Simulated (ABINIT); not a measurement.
## Geometry relaxation of Sn (part 3 of 3)

The same run, continued: Sn (I4/mmm, 1 atom in the cell); Kohn-Sham DFT of a periodic cell, r2SCAN, JTH PAW PBE v2.0, no spin polarisation (ABINIT 10.8.3); cutoff 707.5 eV, 8×8×8 k-mesh, fermi-dirac of 0.05 eV. The structure derives from a Materials Project entry.

Geometry of the input (Å; fractional positions):
```
-2.0292  2.0292  1.6608
2.0292  -2.0292  1.6608
2.0292  2.0292  -1.6608
Sn 0.0000  0.0000  0.0000
```

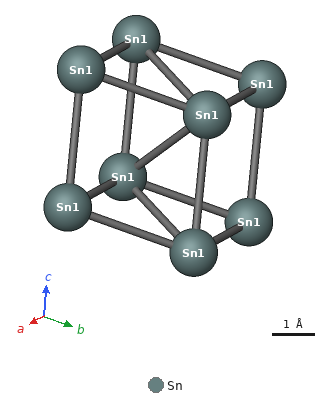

Figure 1. The geometry at step 4 of the log (ball-and-stick view of the cell of the calculation, seen slightly off an axis; atoms are numbered from 1 in the order of the input).

The program's output, continued
```
--------------------------------------------------------------------------------
 Total kinetic energy density [Ha/Bohr^3]
)     Maximum=    8.6114E-01  at reduced coord.    0.8889    0.8889    0.0000
)     Minimum=    3.4934E-03  at reduced coord.    0.7333    0.2222    0.4889
   Integrated=    1.1687E+01
--------------------------------------------------------------------------------

 Cartesian components of stress tensor (hartree/bohr^3)
  sigma(1 1)= -4.61752628E-06  sigma(3 2)=  0.00000000E+00
  sigma(2 2)= -4.61752628E-06  sigma(3 1)=  0.00000000E+00
  sigma(3 3)= -5.52622509E-06  sigma(2 1)=  0.00000000E+00

--- !ResultsGS
iteration_state: {dtset: 1, itime: 6, icycle: 1, }
comment   : Summary of ground state results
lattice_vectors:
- [ -3.8552322,   3.8552322,   3.0768401, ]
- [  3.8552322,  -3.8552322,   3.0768401, ]
- [  3.8552322,   3.8552322,  -3.0768401, ]
lattice_lengths: [   6.26040,    6.26040,    6.26040, ]
lattice_angles: [103.978, 103.978, 121.125, ] # degrees, (23, 13, 12)
lattice_volume:   1.8292202E+02
convergence: {deltae: -1.846E-09, res2:  2.068E-08, residm:  1.349E-05, diffor: null, }
etotal    :  -5.00547378E+01
entropy   :   0.00000000E+00
fermie    :   2.40849644E-01
cartesian_stress_tensor: # hartree/bohr^3
- [ -4.61752628E-06,   0.00000000E+00,   0.00000000E+00, ]
- [  0.00000000E+00,  -4.61752628E-06,   0.00000000E+00, ]
- [  0.00000000E+00,   0.00000000E+00,  -5.52622509E-06, ]
pressure_GPa:   1.4476E-01
xred      :
- [  0.0000E+00,   0.0000E+00,   0.0000E+00, Sn]
cartesian_forces: # hartree/bohr
- [ -0.00000000E+00,  -0.00000000E+00,  -0.00000000E+00, ]
force_length_stats: {min:   0.00000000E+00, max:   0.00000000E+00, mean:   0.00000000E+00, }
...

 Integrated electronic density in atomic spheres:
 ------------------------------------------------
 Atom  Sphere_radius  Integrated_density
    1        2.51086         11.85051279

---OUTPUT-----------------------------------------------------------------------

 Cartesian coordinates (xcart) [bohr]
  0.00000000000000E+00  0.00000000000000E+00  0.00000000000000E+00
 Reduced coordinates (xred)
  0.00000000000000E+00  0.00000000000000E+00  0.00000000000000E+00
 Cartesian forces (fcart) [Ha/bohr]; max,rms= 0.00000E+00 0.00000E+00 (free atoms)
 -0.00000000000000E+00 -0.00000000000000E+00 -0.00000000000000E+00
 Gradient of E wrt nuclear positions in reduced coordinates (gred)
 -0.00000000000000E+00 -0.00000000000000E+00 -0.00000000000000E+00
 Scale of Primitive Cell (acell) [bohr]
  6.26039736731415E+00  6.26039736731415E+00  6.26039736731415E+00
 Real space primitive translations (rprimd) [bohr]
 -3.85523218431856E+00  3.85523218431856E+00  3.07684006842452E+00
  3.85523218431856E+00 -3.85523218431856E+00  3.07684006842452E+00
  3.85523218431856E+00  3.85523218431856E+00 -3.07684006842452E+00
 Unitary Cell Volume (ucvol) [Bohr^3]=  1.82922021286329E+02
 Angles (23,13,12)= [degrees]
  1.03978007943977E+02  1.03978007943977E+02  1.21124612624410E+02
 Lengths [Bohr]
  6.26039736731415E+00  6.26039736731415E+00  6.26039736731415E+00
 Stress tensor in cartesian coordinates (strten) [Ha/bohr^3]
 -4.61752628226619E-06  0.00000000000000E+00  0.00000000000000E+00
  0.00000000000000E+00 -4.61752628226619E-06  0.00000000000000E+00
  0.00000000000000E+00  0.00000000000000E+00 -5.52622509340100E-06
 Total energy (etotal) [Ha]= -5.00547378362907E+01

 Difference of energy with previous step (new-old):
           Absolute (Ha)=-1.78024E-06
           Relative     =-3.55659E-08

--- Iteration: ( 7/60) Internal Cycle: (1/1)
--------------------------------------------------------------------------------

---SELF-CONSISTENT-FIELD CONVERGENCE--------------------------------------------

--- !BeginCycle
iteration_state: {dtset: 1, itime: 7, icycle: 1, }
solver: {iscf: 17, nstep: 100, nline: 4, wfoptalg: 10, }
tolerances: {tolvrs: 1.00E-07, }
...

     iter   Etot(hartree)      deltaE(h)  residm     nres2
 ETOT  1  -50.054842483285    -5.005E+01 1.171E-05 5.915E-02
 ETOT  2  -50.054732270248     1.102E-04 5.264E-05 2.580E-03
 ETOT  3  -50.054736898940    -4.629E-06 2.710E-06 1.109E-03
 ETOT  4  -50.054738534218    -1.635E-06 2.059E-05 7.486E-06
 ETOT  5  -50.054738565015    -3.080E-08 1.340E-06 1.113E-06
 ETOT  6  -50.054738569640    -4.625E-09 4.178E-06 5.084E-08

 At SCF step    6       nres2   =  5.08E-08 < tolvrs=  1.00E-07 =>converged.

Result for kinetic energy density :

--------------------------------------------------------------------------------
 Total kinetic energy density [Ha/Bohr^3]
)     Maximum=    8.6112E-01  at reduced coord.    0.8889    0.8889    0.0000
)     Minimum=    3.4712E-03  at reduced coord.    0.7333    0.2222    0.4889
   Integrated=    1.1686E+01
--------------------------------------------------------------------------------

 Cartesian components of stress tensor (hartree/bohr^3)
  sigma(1 1)= -2.14344578E-07  sigma(3 2)=  0.00000000E+00
  sigma(2 2)= -2.14344578E-07  sigma(3 1)=  0.00000000E+00
  sigma(3 3)= -1.88873717E-06  sigma(2 1)=  0.00000000E+00

--- !ResultsGS
iteration_state: {dtset: 1, itime: 7, icycle: 1, }
comment   : Summary of ground state results
lattice_vectors:
- [ -3.8587904,   3.8587904,   3.0784887, ]
- [  3.8587904,  -3.8587904,   3.0784887, ]
- [  3.8587904,   3.8587904,  -3.0784887, ]
lattice_lengths: [   6.26559,    6.26559,    6.26559, ]
lattice_angles: [103.970, 103.970, 121.144, ] # degrees, (23, 13, 12)
lattice_volume:   1.8335803E+02
convergence: {deltae: -4.625E-09, res2:  5.084E-08, residm:  4.178E-06, diffor: null, }
etotal    :  -5.00547386E+01
entropy   :   0.00000000E+00
fermie    :   2.39807670E-01
cartesian_stress_tensor: # hartree/bohr^3
- [ -2.14344578E-07,   0.00000000E+00,   0.00000000E+00, ]
- [  0.00000000E+00,  -2.14344578E-07,   0.00000000E+00, ]
- [  0.00000000E+00,   0.00000000E+00,  -1.88873717E-06, ]
pressure_GPa:   2.2727E-02
xred      :
- [  0.0000E+00,   0.0000E+00,   0.0000E+00, Sn]
cartesian_forces: # hartree/bohr
- [ -0.00000000E+00,  -0.00000000E+00,  -0.00000000E+00, ]
force_length_stats: {min:   0.00000000E+00, max:   0.00000000E+00, mean:   0.00000000E+00, }
...

 Integrated electronic density in atomic spheres:
 ------------------------------------------------
 Atom  Sphere_radius  Integrated_density
    1        2.51086         11.84767816

---OUTPUT-----------------------------------------------------------------------

 Cartesian coordinates (xcart) [bohr]
  0.00000000000000E+00  0.00000000000000E+00  0.00000000000000E+00
 Reduced coordinates (xred)
  0.00000000000000E+00  0.00000000000000E+00  0.00000000000000E+00
 Cartesian forces (fcart) [Ha/bohr]; max,rms= 0.00000E+00 0.00000E+00 (free atoms)
 -0.00000000000000E+00 -0.00000000000000E+00 -0.00000000000000E+00
 Gradient of E wrt nuclear positions in reduced coordinates (gred)
 -0.00000000000000E+00 -0.00000000000000E+00 -0.00000000000000E+00
 Scale of Primitive Cell (acell) [bohr]
  6.26559006516855E+00  6.26559006516856E+00  6.26559006516856E+00
 Real space primitive translations (rprimd) [bohr]
 -3.85879038013555E+00  3.85879038013555E+00  3.07848866638900E+00
  3.85879038013555E+00 -3.85879038013555E+00  3.07848866638900E+00
  3.85879038013555E+00  3.85879038013555E+00 -3.07848866638900E+00
 Unitary Cell Volume (ucvol) [Bohr^3]=  1.83358025976235E+02
 Angles (23,13,12)= [degrees]
  1.03969640342249E+02  1.03969640342249E+02  1.21143585419203E+02
 Lengths [Bohr]
  6.26559006516855E+00  6.26559006516856E+00  6.26559006516856E+00
 Stress tensor in cartesian coordinates (strten) [Ha/bohr^3]
 -2.14344578489123E-07  0.00000000000000E+00  0.00000000000000E+00
  0.00000000000000E+00 -2.14344578485653E-07  0.00000000000000E+00
  0.00000000000000E+00  0.00000000000000E+00 -1.88873717102932E-06
 Total energy (etotal) [Ha]= -5.00547385696397E+01

 Difference of energy with previous step (new-old):
           Absolute (Ha)=-7.33349E-07
           Relative     =-1.46509E-08

--- Iteration: ( 8/60) Internal Cycle: (1/1)
--------------------------------------------------------------------------------

---SELF-CONSISTENT-FIELD CONVERGENCE--------------------------------------------

--- !BeginCycle
iteration_state: {dtset: 1, itime: 8, icycle: 1, }
solver: {iscf: 17, nstep: 100, nline: 4, wfoptalg: 10, }
tolerances: {tolvrs: 1.00E-07, }
...

     iter   Etot(hartree)      deltaE(h)  residm     nres2
 ETOT  1  -50.054741302648    -5.005E+01 2.282E-06 1.586E-03
 ETOT  2  -50.054738458228     2.844E-06 1.200E-06 7.532E-05
 ETOT  3  -50.054738566433    -1.082E-07 1.295E-06 2.801E-05
 ETOT  4  -50.054738602608    -3.617E-08 6.694E-07 4.256E-07
 ETOT  5  -50.054738603388    -7.802E-10 1.845E-07 3.771E-08

 At SCF step    5       nres2   =  3.77E-08 < tolvrs=  1.00E-07 =>converged.

Result for kinetic energy density :

--------------------------------------------------------------------------------
 Total kinetic energy density [Ha/Bohr^3]
)     Maximum=    8.6111E-01  at reduced coord.    0.8889    0.8889    0.0000
)     Minimum=    3.4690E-03  at reduced coord.    0.7333    0.2222    0.4889
   Integrated=    1.1686E+01
--------------------------------------------------------------------------------

 Cartesian components of stress tensor (hartree/bohr^3)
  sigma(1 1)=  1.64287176E-07  sigma(3 2)=  0.00000000E+00
  sigma(2 2)=  1.64287176E-07  sigma(3 1)=  0.00000000E+00
  sigma(3 3)= -3.13985908E-07  sigma(2 1)=  0.00000000E+00

--- !ResultsGS
iteration_state: {dtset: 1, itime: 8, icycle: 1, }
comment   : Summary of ground state results
lattice_vectors:
- [ -3.8589463,   3.8589463,   3.0793829, ]
- [  3.8589463,  -3.8589463,   3.0793829, ]
- [  3.8589463,   3.8589463,  -3.0793829, ]
lattice_lengths: [   6.26622,    6.26622,    6.26622, ]
lattice_angles: [103.975, 103.975, 121.131, ] # degrees, (23, 13, 12)
lattice_volume:   1.8342611E+02
convergence: {deltae: -7.802E-10, res2:  3.771E-08, residm:  1.845E-07, diffor: null, }
etotal    :  -5.00547386E+01
entropy   :   0.00000000E+00
fermie    :   2.39635060E-01
cartesian_stress_tensor: # hartree/bohr^3
- [  1.64287176E-07,   0.00000000E+00,   0.00000000E+00, ]
- [  0.00000000E+00,   1.64287176E-07,   0.00000000E+00, ]
- [  0.00000000E+00,   0.00000000E+00,  -3.13985908E-07, ]
pressure_GPa:  -1.4307E-04
xred      :
- [  0.0000E+00,   0.0000E+00,   0.0000E+00, Sn]
cartesian_forces: # hartree/bohr
- [ -0.00000000E+00,  -0.00000000E+00,  -0.00000000E+00, ]
force_length_stats: {min:   0.00000000E+00, max:   0.00000000E+00, mean:   0.00000000E+00, }
...

 Integrated electronic density in atomic spheres:
 ------------------------------------------------
 Atom  Sphere_radius  Integrated_density
    1        2.51086         11.84815197

---OUTPUT-----------------------------------------------------------------------

 Cartesian coordinates (xcart) [bohr]
  0.00000000000000E+00  0.00000000000000E+00  0.00000000000000E+00
 Reduced coordinates (xred)
  0.00000000000000E+00  0.00000000000000E+00  0.00000000000000E+00
 Cartesian forces (fcart) [Ha/bohr]; max,rms= 0.00000E+00 0.00000E+00 (free atoms)
 -0.00000000000000E+00 -0.00000000000000E+00 -0.00000000000000E+00
 Gradient of E wrt nuclear positions in reduced coordinates (gred)
 -0.00000000000000E+00 -0.00000000000000E+00 -0.00000000000000E+00
 Scale of Primitive Cell (acell) [bohr]
  6.26622154985456E+00  6.26622154985456E+00  6.26622154985456E+00
 Real space primitive translations (rprimd) [bohr]
 -3.85894631970118E+00  3.85894631970118E+00  3.07938291142740E+00
  3.85894631970118E+00 -3.85894631970118E+00  3.07938291142740E+00
  3.85894631970118E+00  3.85894631970118E+00 -3.07938291142740E+00
 Unitary Cell Volume (ucvol) [Bohr^3]=  1.83426112307776E+02
 Angles (23,13,12)= [degrees]
  1.03975047914574E+02  1.03975047914574E+02  1.21131323715976E+02
 Lengths [Bohr]
  6.26622154985456E+00  6.26622154985456E+00  6.26622154985456E+00
 Stress tensor in cartesian coordinates (strten) [Ha/bohr^3]
  1.64287176467048E-07  0.00000000000000E+00  0.00000000000000E+00
  0.00000000000000E+00  1.64287176467048E-07  0.00000000000000E+00
  0.00000000000000E+00  0.00000000000000E+00 -3.13985907647238E-07
 Total energy (etotal) [Ha]= -5.00547386033877E+01

 Difference of energy with previous step (new-old):
           Absolute (Ha)=-3.37481E-08
           Relative     =-6.74224E-10

 At Broyd/MD step   8, gradients are converged :
  max grad (force/stress) = 3.1399E-05 < tolmxf= 5.0000E-05 ha/bohr (free atoms)

================================================================================

 ----iterations are completed or convergence reached----

 Mean square residual over all n,k,spin=   34.991E-11; max=  18.450E-08
 reduced coordinates (array xred) for    1 atoms
       0.000000000000      0.000000000000      0.000000000000
 rms dE/dt=  0.0000E+00; max dE/dt=  0.0000E+00; dE/dt below (all hartree)
    1       0.000000000000      0.000000000000      0.000000000000

 cartesian coordinates (angstrom) at end:
    1      0.00000000000000     0.00000000000000     0.00000000000000

 cartesian forces (hartree/bohr) at end:
    1     -0.00000000000000    -0.00000000000000    -0.00000000000000
 frms,max,avg= 0.0000000E+00 0.0000000E+00   0.000E+00  0.000E+00  0.000E+00 h/b

 cartesian forces (eV/Angstrom) at end:
    1     -0.00000000000000    -0.00000000000000    -0.00000000000000
 frms,max,avg= 0.0000000E+00 0.0000000E+00   0.000E+00  0.000E+00  0.000E+00 e/A
 length scales=  6.266221549855  6.266221549855  6.266221549855 bohr
              =  3.315941640403  3.315941640403  3.315941640403 angstroms
 Fermi (or HOMO) energy (hartree) =   0.23964   Average Vxc (hartree)=  -0.40653
 Eigenvalues (hartree) for nkpt=  59  k points:
 kpt#   1, nband= 11, wtk=  0.00195, kpt=  0.0000  0.0000  0.0000 (reduced coord)
  -0.58217   -0.57953   -0.57857   -0.57857   -0.57432   -0.19195    0.49262    0.49262
   0.61590    0.61777    0.67866
      occupation numbers for kpt#   1
   2.00000    2.00000    2.00000    2.00000    2.00000    2.00000    0.00000    0.00000
   0.00000    0.00000    0.00000
 prteigrs : prtvol=0 or 1, do not print more k-points.

--- !EnergyTerms
iteration_state     : {dtset: 1, itime: 8, icycle: 1, }
comment             : Components of total free energy in Hartree
kinetic             :  1.16855289459411E+01
hartree             :  2.40519220951983E+01
xc                  : -6.56365424961359E+00
Ewald energy        : -4.97056768583505E+01
psp_core            :  1.96317957442882E+00
local_psp           : -6.65359843325779E+01
PAW spherical_terms :  3.50500387662657E+01
internal            : -5.00546460587081E+01
'-kT*entropy'       : -1.18261523730671E-04
total_energy        : -5.00547643202319E+01
total_energy_eV     : -1.36205952536938E+03
...

--- !EnergyTermsDC
iteration_state     : {dtset: 1, itime: 8, icycle: 1, }
comment             : '"Double-counting" decomposition of free energy'
band_energy         : -5.52613889808597E+00
Ewald energy        : -4.97056768583505E+01
psp_core            :  1.96317957442882E+00
xc_dc               : -2.60500447277488E+01
PAW spherical_terms :  2.92640605678924E+01
internal            : -5.00546203418640E+01
'-kT*entropy'       : -1.18261523730671E-04
total_energy_dc     : -5.00547386033877E+01
total_energy_dc_eV  : -1.36205882557840E+03
...

--- !EnergyTermsWithPAWCore
iteration_state     : {dtset: 1, itime: 8, icycle: 1, }
comment             : 'Components of total free energy, including PAW core contributions'
Total energy        : -6.17786501665167E+03
Total energy DC     : -6.17786499093482E+03
Total energy (eV)   : -1.68108271143642E+05
Total energy DC (eV): -1.68108270443851E+05
...

 Cartesian components of stress tensor (hartree/bohr^3)
  sigma(1 1)=  1.64287176E-07  sigma(3 2)=  0.00000000E+00
  sigma(2 2)=  1.64287176E-07  sigma(3 1)=  0.00000000E+00
  sigma(3 3)= -3.13985908E-07  sigma(2 1)=  0.00000000E+00

-Cartesian components of stress tensor (GPa)         [Pressure= -1.4307E-04 GPa]
- sigma(1 1)=  4.83349561E-03  sigma(3 2)=  0.00000000E+00
- sigma(2 2)=  4.83349561E-03  sigma(3 1)=  0.00000000E+00
- sigma(3 3)= -9.23778434E-03  sigma(2 1)=  0.00000000E+00

== END DATASET(S) ==============================================================
================================================================================

 -outvars: echo values of variables after computation  --------
            acell      6.2662215499E+00  6.2662215499E+00  6.2662215499E+00 Bohr
           etotal     -5.0054738603E+01
            fcart     -0.0000000000E+00 -0.0000000000E+00 -0.0000000000E+00
            rprim     -6.1583304851E-01  6.1583304851E-01  4.9142579574E-01
                       6.1583304851E-01 -6.1583304851E-01  4.9142579574E-01
                       6.1583304851E-01  6.1583304851E-01 -4.9142579574E-01
           strten      1.6428717647E-07  1.6428717647E-07 -3.1398590765E-07
                       0.0000000000E+00  0.0000000000E+00  0.0000000000E+00
 Calculation completed.
```

Trajectory as extended XYZ (Å, eV, eV/Å), 8 frames, from step=0 to step=7
```
1
Lattice="-2.0292 2.0292 1.6608 2.0292 -2.0292 1.6608 2.0292 2.0292 -1.6608" Properties=species:S:1:pos:R:3:forces:R:3 step=0 energy=-1362.05476
Sn    0.0000    0.0000    0.0000    0.0000   0.0000   0.0000
1
Lattice="-2.0297 2.0297 1.6577 2.0297 -2.0297 1.6577 2.0297 2.0297 -1.6577" Properties=species:S:1:pos:R:3:forces:R:3 step=1 energy=-1362.05534
Sn    0.0000    0.0000    0.0000    0.0000   0.0000   0.0000
1
Lattice="-2.0473 2.0473 1.5830 2.0473 -2.0473 1.5830 2.0473 2.0473 -1.5830" Properties=species:S:1:pos:R:3:forces:R:3 step=2 energy=-1362.04992
Sn    0.0000    0.0000    0.0000    0.0000   0.0000   0.0000
1
Lattice="-2.0373 2.0373 1.6300 2.0373 -2.0373 1.6300 2.0373 2.0373 -1.6300" Properties=species:S:1:pos:R:3:forces:R:3 step=3 energy=-1362.05872
Sn    0.0000    0.0000    0.0000    0.0000   0.0000   0.0000
1
Lattice="-2.0382 2.0382 1.6287 2.0382 -2.0382 1.6287 2.0382 2.0382 -1.6287" Properties=species:S:1:pos:R:3:forces:R:3 step=4 energy=-1362.05876
Sn    0.0000    0.0000    0.0000    0.0000   0.0000   0.0000
1
Lattice="-2.0401 2.0401 1.6282 2.0401 -2.0401 1.6282 2.0401 2.0401 -1.6282" Properties=species:S:1:pos:R:3:forces:R:3 step=5 energy=-1362.05880
Sn    0.0000    0.0000    0.0000    0.0000   0.0000   0.0000
1
Lattice="-2.0420 2.0420 1.6291 2.0420 -2.0420 1.6291 2.0420 2.0420 -1.6291" Properties=species:S:1:pos:R:3:forces:R:3 step=6 energy=-1362.05883
Sn    0.0000    0.0000    0.0000    0.0000   0.0000   0.0000
1
Lattice="-2.0421 2.0421 1.6295 2.0421 -2.0421 1.6295 2.0421 2.0421 -1.6295" Properties=species:S:1:pos:R:3:forces:R:3 step=7 energy=-1362.05883
Sn    0.0000    0.0000    0.0000    0.0000   0.0000   0.0000
```

Key numbers

- outcome: converged
- space group (tolerance 0.01 Å): I4/mmm (139)
- electrons treated: 14
- free energy: −1362.0588 eV
- Fermi energy: 6.521 eV
- gap on the k-point mesh: none (metallic)
- pressure: 0.00 GPa
- final volume: 27.18 Å³
- largest force (length of the vector) at the end: under 0.001 eV/Å
- final cell: a = 3.316 Å, b = 3.316 Å, c = 3.316 Å, α = 103.98°, β = 103.98°, γ = 121.13°
- hardware: 1 thread of Arm Neoverse V1, 24 GiB of memory available, shared host
- wall time: 8.6 min
- peak memory: 0.15 GiB
